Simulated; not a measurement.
## Geometry relaxation of Ge₂₄PbSi₂₃ (charge −1)

The run: geometry relaxation of Ge₂₄PbSi₂₃ (defect cell, 48 atoms in the cell, total charge −1). Method and program: DFT PBE, scalar-relativistic, plane waves, PAW.

The structure derives from a Materials Project entry. The run did not end well. It belongs to a series of runs on one base structure; here: Pb on a Si site (b), charge -1, atoms relaxed at the host's cell.

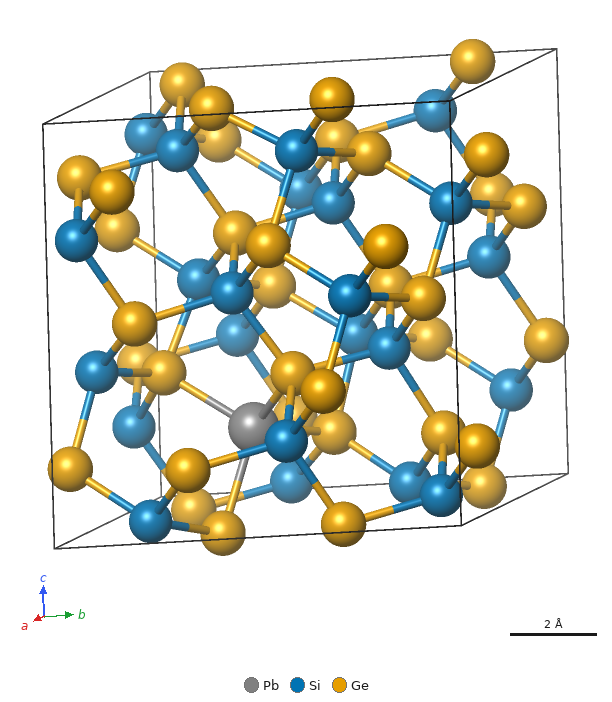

*The starting structure (ball-and-stick view of the cell of the calculation, seen slightly off an axis).*

Near neighbours in the crystal (not all of them lie inside the picture): Pb has 4 Ge at 2.66 Å; Si has 4 Ge at 2.39 to 2.44 Å; Ge has 1 Pb at 2.66 Å and 3 Si at 2.39 to 2.40 Å; Ge has 4 Si at 2.39 to 2.44 Å.

**Input**
```yaml
crystal:
  lattice:
    - [3.9429690453, -6.8294227191, -6.5099937643]
    - [-7.8859380906, 0.0, -6.5099937643]
    - [3.9429690453, 6.8294227191, -6.5099937643]
  atoms:
    - { symbol: Pb, position: [0.5421941689, 0.3755275022, 0.2088608356], spin: 0.2 }
    - { symbol: Si, position: [0.2094589174, 0.0427922507, 0.8761255841] }
    - { symbol: Si, position: [0.8780260863, 0.2055915571, 0.0385683846] }
    - { symbol: Si, position: [0.371901718, 0.7113594197, 0.0389248905] }
    - { symbol: Si, position: [0.3722582238, 0.2052350513, 0.544692753] }
    - { symbol: Si, position: [0.0408217772, 0.8763878264, 0.2082345908] }
    - { symbol: Si, position: [0.711586733, 0.543973419, 0.8721601103] }
    - { symbol: Si, position: [0.0430544931, 0.3749012574, 0.7074884439] }
    - { symbol: Si, position: [0.7106400857, 0.038826777, 0.3782533997] }
    - { symbol: Si, position: [0.5415679241, 0.8741551106, 0.7097211597] }
    - { symbol: Si, position: [0.2054934436, 0.5449200664, 0.3773067524] }
    - { symbol: Si, position: [0.8752109399, 0.7085442732, 0.5418776065] }
    - { symbol: Si, position: [0.5425522603, 0.7129335684, 0.3776255154] }
    - { symbol: Si, position: [0.2034658925, 0.3749077592, 0.0397576094] }
    - { symbol: Si, position: [0.8796002351, 0.5442921821, 0.209218927] }
    - { symbol: Si, position: [0.3730909427, 0.0367992258, 0.2082410926] }
    - { symbol: Si, position: [0.3752664117, 0.5408696651, 0.7083030512] }
    - { symbol: Si, position: [0.0416363845, 0.208599745, 0.3742029984] }
    - { symbol: Si, position: [0.7075363317, 0.8749697178, 0.0419330784] }
    - { symbol: Si, position: [0.0416261718, 0.7091183792, 0.8751612888] }
    - { symbol: Si, position: [0.7109588487, 0.3758855936, 0.5462669018] }
    - { symbol: Si, position: [0.5415744259, 0.2064242761, 0.8701325592] }
    - { symbol: Si, position: [0.2084946221, 0.8749595051, 0.5424517126] }
    - { symbol: Si, position: [0.8757850459, 0.0418279554, 0.7082928385] }
    - { symbol: Ge, position: [0.6782633235, 0.5115966569, 0.3449299902], spin: 0.2 }
    - { symbol: Ge, position: [0.3344413142, 0.1677746476, 1.0011079809] }
    - { symbol: Ge, position: [0.9969039714, 0.3323479282, 0.1659553355] }
    - { symbol: Ge, position: [0.4992886688, 0.8302373047, 0.1656812616] }
    - { symbol: Ge, position: [0.4990145949, 0.3326220022, 0.6635706381] }
    - { symbol: Ge, position: [0.1649296131, 0.9992411413, 0.3335632141] }
    - { symbol: Ge, position: [0.8334022422, 0.6669236621, 1.0009212638] }
    - { symbol: Ge, position: [0.1659078079, 0.5002298807, 0.8315962797] }
    - { symbol: Ge, position: [0.8335903287, 0.1675879305, 0.5000689089] }
    - { symbol: Ge, position: [0.6668965474, 0.9982629464, 0.8325744746] }
    - { symbol: Ge, position: [0.3342545972, 0.6667355756, 0.5002569954] }
    - { symbol: Ge, position: [0.9997027776, 0.833036111, 0.6663694443] }
    - { symbol: Ge, position: [0.6679307195, 0.8334699389, 0.5034185967] }
    - { symbol: Ge, position: [0.3127558283, 0.5112160864, 0.1624661192], spin: 0.2 }
    - { symbol: Ge, position: [1.0001366056, 0.6700852634, 0.3345973862] }
    - { symbol: Ge, position: [0.4957994525, 0.1460891616, 0.3445494197], spin: 0.2 }
    - { symbol: Ge, position: [0.5000693989, 0.6648795345, 0.8330837043] }
    - { symbol: Ge, position: [0.1664170376, 0.3334027322, 0.4982128679] }
    - { symbol: Ge, position: [0.8315462012, 0.9997503709, 0.1667360656] }
    - { symbol: Ge, position: [0.1647233839, 0.8365541589, 0.9990426593] }
    - { symbol: Ge, position: [0.83675193, 0.5012640529, 0.6668032722] }
    - { symbol: Ge, position: [0.6778827531, 0.3291327859, 0.9794224949], spin: 0.2 }
    - { symbol: Ge, position: [0.3323759927, 0.9980567173, 0.6698874922] }
    - { symbol: Ge, position: [1.0032208255, 0.165709326, 0.8313900506] }
  host:
    lattice:
      - [3.9429690453, 0.0, 0.0]
      - [-1.9714845226, 3.4147113596, 0.0]
      - [0.0, 0.0, 6.5099937643]
    atoms:
      - { symbol: Si, position: [0.6666666667, 0.3333333333, 0.8746386447] }
      - { symbol: Si, position: [0.3333333333, 0.6666666667, 0.3746386447] }
      - { symbol: Ge, position: [0.6666666667, 0.3333333333, 0.5003603553] }
      - { symbol: Ge, position: [0.3333333333, 0.6666666667, 0.0003603553] }
total_charge: -1
basis:
  ecutwfc: 420
  xc_grid: 2
kpoints:
  mp_grid: { grid: [2, 2, 2], shift: [0.5, 0.5, 0.5] }
hamiltonian:
  xc: pbe
scf:
  occupations: { method: gaussian, width: 0.02 }
output:
  forces: true
  stress: false
  eigenvalues: true
  populations: true
  charged_corrections:
    defect_position: [0.54178712, 0.37512045, 0.20845379]
    epsilon: [[14.1613, 0.0, 0.0], [0.0, 14.1613, 0.0], [0.0, 0.0, 15.2743]]
  write_density: true
  write_potential: true
  elf: true
  volumetric_format: npy
magnetization:
  spin_polarized: true
relax:
  adjacent_minimum: "off"
  f_tol: 0.025
  max_steps: 45
```

Run on 4 threads of Arm Neoverse V1, 24 GiB of memory available, shared host.

Launched with:
```bash
dft run input.yaml --threads 4 --pin off --max-ram 6144MiB --backend cpu --events-out ev --progress --plain --runs-dir out
```

**The program's output**
```
Engine: dft, aarch64-unknown-linux-gnu
Pseudopotentials: kind: paw
Pseudopotential: Pb, paw, valence charge 14, recommended cutoff 420 eV (normal), Pb.paw
Pseudopotential: Si, paw, valence charge 4, recommended cutoff 420 eV (normal), Si.paw
Pseudopotential: Ge, paw, valence charge 14, recommended cutoff 420 eV (normal), Ge.paw
Functional definition: PBE
  parameter kappa = 0.804
  parameter beta = 0.06672455060314922
  exchange = pbe_x(kappa = kappa, mu = beta*pi^2/3)
  correlation = pbe_c(beta = beta)
Crystal: 48 atoms, lattice volume = 1051.815 Å³
Basis set: ecut = 420 eV, 20565 PW (Γ), exchange–correlation on 144×144×144 points (8 copies of the dense FFT grid, shifted against one another)
Bands: 270, of which v1, the nominal top of the filled ones, is band 222 counted from 1 (221 counted from 0)
Symmetry: 3 space group operations
Space group: R3 (ITA 146), of the structure as read, at distance tolerance 1.0e-4 Å
Magnetic group: BNS 146.10 (UNI 1240), of the structure as read, at distance tolerance 1.0e-4 Å
k-points: 2 of 8 (time reversal used)
Non-local potential: Pb, projectors of the file, l = 0: 2, l = 1: 2, l = 2: 2, l = 3: 2
Non-local potential: Si, projectors of the file, l = 0: 2, l = 1: 2, l = 2: 2
Non-local potential: Ge, projectors of the file, l = 0: 2, l = 1: 2, l = 2: 3, l = 3: 1
PAW form: soft (Blöchl's): semilocal exchange-correlation on the pseudo side does not see the compensation charge
PAW one-centre angular grid: Pb, 590 points (default); XC on 64 Gauss nodes
PAW one-centre angular grid: Si, 110 points (default); XC on 64 Gauss nodes
PAW one-centre angular grid: Ge, 590 points (default); XC on 64 Gauss nodes
Initial density: superposition of atomic densities (chi_scale 0.1, normalization cell)
Starting moments: Σ|m| = 1 μB on 5 of 48 sites
Initial wavefunctions: pseudopotential atomic-orbital guess
Functional: x = pbe(κ = 0.804, μ = 0.2195149727645171), c = pbe(β = 0.06672455060314922)
SCF iter   1: F=—  HF=-129600.772564 eV  |F-HF|=—  |Δ(HF+E_count)|=         —  Δρ=2.02e-2 (↑2.02e-2 ↓1.98e-2)  dr2=1.39e1  dr2_m=3.28e-1  M=0.000 μB ∫|m|=0.089 μB  β_m=0.30  ethr=3.10e-3  ⟨swp⟩=6.0  Hψ=4161  notcnv=0  defer=38
preconditioner: auto → Resta (q_TF=auto, 2.362 Å⁻¹)  ε∞=4.9  [insulator: Δε(μ)=0.134 eV  Ē_g=8.030 eV  σ=0.020 eV  W_gap=1.00  n_scr=232 (ndim 8)  ℏωp=15.9 eV  f_vac=0.000  D(μ)=0.00/eV (n_scr^D=0)  ε∞_Penn≈4.9]
spin=Collinear: Resta preconditioning applied to the charge; magnetization (m = ρ↑ − ρ↓) channel mixes plain (no charge-response kernel on spin).
SCF iter   2: F=—  HF=-129599.715898 eV  |F-HF|=—  |Δ(HF+E_count)|=    1.06e0  Δρ=1.51e-2 (↑1.51e-2 ↓1.50e-2)  dr2=8.14e0  dr2_m=1.63e-1  M=0.000 μB ∫|m|=0.066 μB  β_m=0.30  ethr=3.10e-3  ⟨swp⟩=1.0  Hψ=1244  notcnv=0  defer=77
SCF iter   3: F=—  HF=-129598.575672 eV  |F-HF|=—  |Δ(HF+E_count)|=    1.14e0  Δρ=4.49e-3 (↑3.25e-3 ↓4.49e-3)  dr2=4.98e-1  dr2_m=8.10e-2  M=0.000 μB ∫|m|=0.049 μB  β_m=0.30  ethr=1.84e-3  ⟨swp⟩=2.0  Hψ=1356  notcnv=0  defer=127
SCF iter   4: F=—  HF=-129598.492914 eV  |F-HF|=—  |Δ(HF+E_count)|=   8.28e-2  Δρ=2.38e-3 (↑2.38e-3 ↓2.27e-3)  dr2=7.46e-2  dr2_m=4.02e-2  M=0.000 μB ∫|m|=0.037 μB  β_m=0.30  ethr=1.12e-4  ⟨swp⟩=3.0  Hψ=1842  notcnv=0  defer=162
SCF iter   5: F=—  HF=-129598.506119 eV  |F-HF|=—  |Δ(HF+E_count)|=   1.32e-2  Δρ=1.71e-3 (↑1.71e-3 ↓1.63e-3)  dr2=2.92e-2  dr2_m=2.00e-2  M=0.000 μB ∫|m|=0.028 μB  β_m=0.30  ethr=1.68e-5  ⟨swp⟩=3.0  Hψ=1836  notcnv=0  defer=162
SCF iter   6: F=—  HF=-129598.536074 eV  |F-HF|=—  |Δ(HF+E_count)|=   3.00e-2  Δρ=1.07e-3 (↑1.07e-3 ↓1.07e-3)  dr2=6.48e-3  dr2_m=9.91e-3  M=0.000 μB ∫|m|=0.021 μB  β_m=0.30  ethr=6.60e-6  ⟨swp⟩=2.0  Hψ=1836  notcnv=0  defer=162
SCF iter   7: F=—  HF=-129598.541830 eV  |F-HF|=—  |Δ(HF+E_count)|=   5.76e-3  Δρ=7.25e-4 (↑7.25e-4 ↓7.14e-4)  dr2=4.14e-4  dr2_m=4.92e-3  M=0.000 μB ∫|m|=0.016 μB  β_m=0.30  ethr=1.46e-6  ⟨swp⟩=2.0  Hψ=1514  notcnv=0  defer=162
Mixer restart at iter 7: flushing history
spin-set hold released at iteration 7 (site moments contracting): the magnetisation degrees of freedom join the quasi-Newton model from the next iteration; the mixer history was flushed
SCF iter   8: F=—  HF=-129598.542110 eV  |F-HF|=—  |Δ(HF+E_count)|=   2.80e-4  Δρ=5.18e-4 (↑5.18e-4 ↓4.98e-4)  dr2=2.25e-4  dr2_m=2.45e-3  M=0.000 μB ∫|m|=0.013 μB  β_m=0.64  ethr=9.35e-8  ⟨swp⟩=2.0  Hψ=1765  notcnv=0  defer=162
SCF iter   9: F=—  HF=-129598.542735 eV  |F-HF|=—  |Δ(HF+E_count)|=   6.25e-4  Δρ=3.23e-5 (↑2.47e-5 ↓3.23e-5)  dr2=2.59e-5  dr2_m=2.51e-6  M=-0.000 μB ∫|m|=0.003 μB  β_m=0.59  ethr=5.08e-8  ⟨swp⟩=2.0  Hψ=1430  notcnv=0  defer=162
SCF iter  10: F=—  HF=-129598.542742 eV  |F-HF|=—  |Δ(HF+E_count)|=   6.91e-6  Δρ=1.22e-5 (↑1.17e-5 ↓1.22e-5)  dr2=7.30e-6  dr2_m=1.95e-7  M=-0.000 μB ∫|m|=0.002 μB  β_m=0.79  ethr=3.53e-9  ⟨swp⟩=18.8  Hψ=11795  notcnv=0
SCF iter  11: F=-129598.542764 eV  HF=-129598.542761 eV  |F-HF|=2.90e-6  |Δ(HF+E_count)|=   1.98e-5  Δρ=4.60e-6 (↑4.60e-6 ↓4.49e-6)  dr2=1.41e-6  dr2_m=1.18e-8  M=-0.000 μB ∫|m|=0.000 μB  ethr=1.65e-9  ⟨swp⟩=11.0  Hψ=8586  notcnv=0
WARN: the starting moments were not kept: the SCF closed with an absolute magnetisation of 4.6e-4 μB, where they sum to 1 μB in size (5 sites). That is at most 0.1 of that sum. Measured as dr2_m measures the in/out step, that magnetisation stands 2.1e-9 eV from none, at or under the dr2_threshold of 1.6e-5 eV: it is no larger than a step whose dr2_m would equal this threshold. The system may hold no moment; this SCF shows only that its start led to no more than that. To try another start: raise the starting moments (crystal.atoms[].spin, magnetization.per_species, magnetization.initial_magnetization, or on a non-collinear deck that types none of these the spinor_matrix: blocks that start its atoms; where the total moment is fixed, keep their sum and leave initial_magnetization as it is; typed ones take the place of any that the run laid by itself, positive ones on a crystal's lanthanoids without a Hubbard term where scf.initial_density.shell_occupations: [] is typed) or, if the notice of its spin-set hold's release reads "site moments contracting" or "site moments show no strong build", lengthen the hold (scf.mixing.spin_hold: { on: { confirm: 4 } }). Each may lead to a state that holds a moment. A second SCF, from the converged charge density, with the starting moments and any scf.initial_density.shell_occupations laid on it anew, would have followed, and was not run: the deck does not ask for one (magnetization.retry_lost_moments is false, the default). To let it run, set magnetization.retry_lost_moments: true and run the deck again, where that key's refused combinations let it; where memory then withholds it, that run's warning says so.
SCF 1 converged in 11 iterations: F = -129598.542764 eV  dr2 = 1.41e-6
  greatest PAW one-centre occupation: 0.998 electrons in one spin orbital (limit 2), on the Ge atom at site 24 (counted from 0), in its partial waves of l = 2
relax step   1: F+E_penalty+E_count = -129598.54276436 eV  Δ(F+E_penalty+E_count) = +0.000e0 eV  max|allowed force component| = 1.410e-1 eV/Å  Δτ_max = 0.0000 Å  (11 SCF iters, dr2 threshold 1.56e-5 eV, accepted)
Initial density: handed on by an earlier stage of this run
Starting moments: Σ|m| = 1 μB on 5 of 48 sites; this step starts from the density that it was given
Initial wavefunctions: those handed on with the density
iter 1 solved again at ethr=7.88e-7 eV; its pass at ethr=3.10e-3 eV (dr2=3.49e-3 eV) is discarded
SCF iter   1: F=—  HF=-129598.553809 eV  |F-HF|=—  |Δ(HF+E_count)|=         —  Δρ=6.14e-4 (↑4.14e-4 ↓6.14e-4)  dr2=3.87e-3  dr2_m=1.54e-3  M=-0.000 μB ∫|m|=0.005 μB  β_m=0.30  ethr=7.88e-7  ⟨swp⟩=2.5  Hψ=3764  notcnv=0  defer=162
preconditioner: auto → Resta (q_TF=auto, 2.362 Å⁻¹)  ε∞=5.0  [insulator: Δε(μ)=0.134 eV  Ē_g=7.945 eV  σ=0.020 eV  W_gap=1.00  n_scr=232 (ndim 8)  ℏωp=15.9 eV  f_vac=0.016  D(μ)=0.00/eV (n_scr^D=0)  ε∞_Penn≈5.0]
spin=Collinear: Resta preconditioning applied to the charge; magnetization (m = ρ↑ − ρ↓) channel mixes plain (no charge-response kernel on spin).
SCF iter   2: F=—  HF=-129598.554158 eV  |F-HF|=—  |Δ(HF+E_count)|=   3.49e-4  Δρ=4.36e-4 (↑3.01e-4 ↓4.36e-4)  dr2=1.81e-3  dr2_m=7.66e-4  M=-0.000 μB ∫|m|=0.004 μB  β_m=0.65  ethr=7.88e-7  ⟨swp⟩=1.5  Hψ=920  notcnv=0  defer=162
SCF iter   3: F=—  HF=-129598.554719 eV  |F-HF|=—  |Δ(HF+E_count)|=   5.61e-4  Δρ=3.53e-5 (↑3.53e-5 ↓3.43e-5)  dr2=4.33e-5  dr2_m=9.57e-7  M=-0.000 μB ∫|m|=0.001 μB  β_m=0.75  ethr=4.09e-7  ⟨swp⟩=2.0  Hψ=1318  notcnv=0  defer=162
SCF iter   4: F=—  HF=-129598.555039 eV  |F-HF|=—  |Δ(HF+E_count)|=   3.20e-4  Δρ=1.19e-5 (↑1.19e-5 ↓1.19e-5)  dr2=5.64e-6  dr2_m=5.87e-8  M=-0.000 μB ∫|m|=0.000 μB  β_m=0.68  ethr=9.77e-9  ⟨swp⟩=2.0  Hψ=1746  notcnv=0  defer=162
iter 5 did not close the SCF: its close was put off for a magnetic moment that had not settled (scf_convergence_deferred on its scf_iter line)
SCF iter   5: F=-129598.555038 eV  HF=-129598.555037 eV  |F-HF|=7.54e-7  |Δ(HF+E_count)|=   1.88e-6  Δρ=5.04e-6 (↑4.70e-6 ↓5.04e-6)  dr2=1.07e-6  dr2_m=6.05e-8  M=-0.000 μB ∫|m|=0.000 μB  β_m=0.84  ethr=2.80e-10  ⟨swp⟩=17.5  Hψ=10473  notcnv=0
```

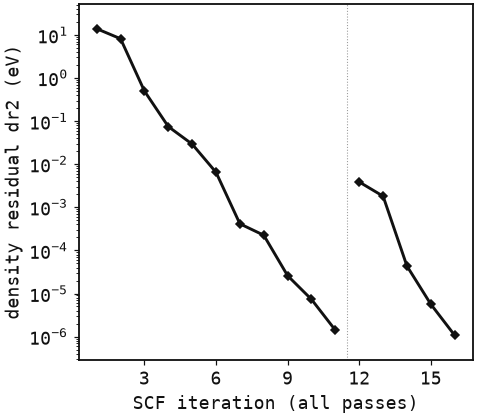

*Convergence of the self-consistent field: density residual dr2 against the SCF iteration. Dotted lines part the SCF passes that the log prints in full.*

**Outcome**

- outcome: stopped at the time limit
- wall time: 3.8 min (CPU time 15 min)
- peak memory: 4.7 GiB

**What went wrong**

The run was cut off by its time limit, so the output is incomplete. Warnings of the run: starting moments were lost or changed.
